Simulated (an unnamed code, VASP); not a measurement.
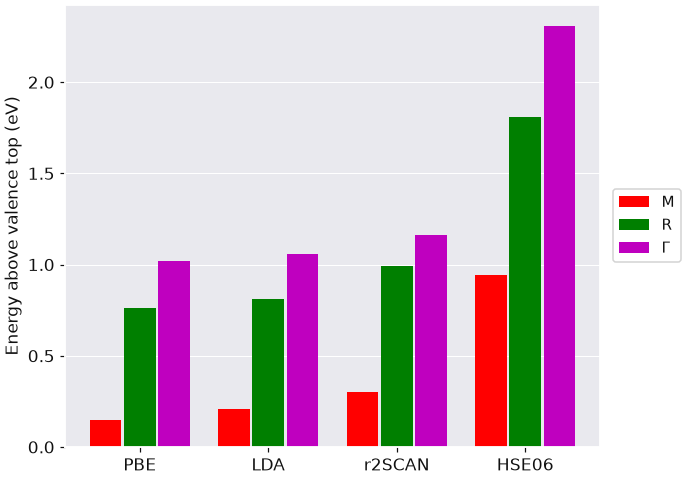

Lowest conduction level at each named k point, counted from the valence-band top at R, by several methods on one cell of Cu3N, space group Pm-3m, 4 atoms in the cell; cubic a = 3.807 Å. All runs are without spin-orbit coupling and carry no moments.

| method | program | M (eV) | R (eV) | Γ (eV) |
| --- | --- | --- | --- | --- |
| PBE | VASP | 0.15 | 0.76 | 1.02 |
| LDA | VASP | 0.21 | 0.81 | 1.06 |
| r2SCAN | VASP | 0.30 | 0.99 | 1.16 |
| HSE06 | unnamed code | 0.94 | 1.81 | 2.31 |

Q: What does r2SCAN50 give? It was run as: r2SCAN50, unnamed-code PAW, 4×4×4 k mesh, 500 eV cutoff, Fermi-Dirac smearing of 0.05 eV (unnamed code).

A: Exact exchange opens the gap over the semilocal values shown, the highest of which is 0.30 eV (r2SCAN) at M. r2SCAN50 gives 3.42 eV at M, 4.57 eV at R and 5.23 eV at Γ, which is +3.27 eV from PBE at M.

Q: How do the methods rank at M?

A: From low to high: PBE 0.15, LDA 0.21, r2SCAN 0.30, HSE06 0.94, r2SCAN50 3.42 eV. Too close to rank are PBE against LDA (different potentials, meshes and cutoffs).

Q: Do the methods agree on which of these conduction levels is lowest?

A: Yes: all put it at M.

Settings. PBE: VASP PAW PBE potentials, release 64 (Cu_GW, N_GW), 4×4×4 k mesh, 450 eV cutoff, Gaussian smearing of 0.02 eV (VASP 6.6.1). LDA: VASP PAW LDA potentials, release 64 (Cu, N), 8×8×8 k mesh, 520 eV cutoff, Gaussian smearing of 0.02 eV (VASP 6.6.1). r2SCAN: VASP PAW PBE potentials, release 64 (Cu, N), 8×8×8 k mesh, 520 eV cutoff, Gaussian smearing of 0.02 eV (VASP 6.6.1). HSE06: unnamed-code PAW, 4×4×4 k mesh, 420 eV cutoff, Fermi-Dirac smearing of 0.05 eV (unnamed code).

These are five of the 25 methods that were run on this cell. The runs come from different programs and meshes, which adds differences of its own. LDA, GGA and most meta-GGA functionals understate gaps. r2SCAN, HSE06 and r2SCAN50: the PAW data sets were made with another functional. HSE06 and r2SCAN50: the k mesh is thin for exact exchange.

Wall times: r2SCAN50 band structure in the unnamed code, 7.6 min on 2 threads; HSE06 band structure in the unnamed code, 7.8 min on 2 threads. They ran on various Intel Xeon processors. Each time covers all that its run computed. The hosts were shared, so the times are rough. The unnamed code was a development build.
